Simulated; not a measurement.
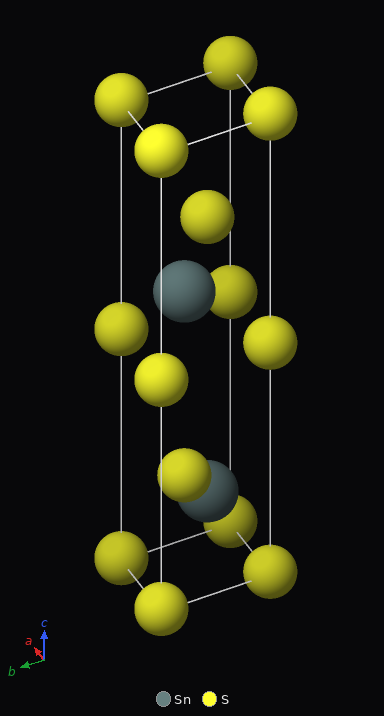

Structure drawing (spheres-only), viewed from a general direction. The edges of the conventional unit cell are marked.

SnS2, space group P6_3mc (No. 186), a = 3.78 Å, b = 3.78 Å, c = 11.96 Å, α = 90.00°, β = 90.00°, γ = 120.00°.

Electronic-structure method: DFT PBE, scalar-relativistic, plane waves, PAW. Parameters: a kinetic-energy cutoff of 420 eV, k-points on a 9×9×4 grid, Gaussian smearing of 0.02 eV, no spin polarisation.

> Is it conducting or gapped at this level?

A semiconductor at this level, with a gap of 1.11 eV on the k-mesh (the true edges may lie between mesh points, so the gap can be somewhat smaller).

> Which way would the volume go on relaxing?

The computed pressure is 2.8 GPa (compressed: it would expand). The stress isn't hydrostatic: its largest component is 4.4 GPa.

The structure comes from a structure listed in the Materials Project. The cell was then strained or its atoms displaced on purpose. The program was used for an electronic-structure calculation on it.

At this level of theory the cell isn't at rest (forces up to 2.8 eV/Å), so its distances can differ from those at equilibrium, the more so the softer the solid.

The PBE single point behind this (6 atoms in its input) took 26 s on one thread (processor not recorded). The program was a development build.
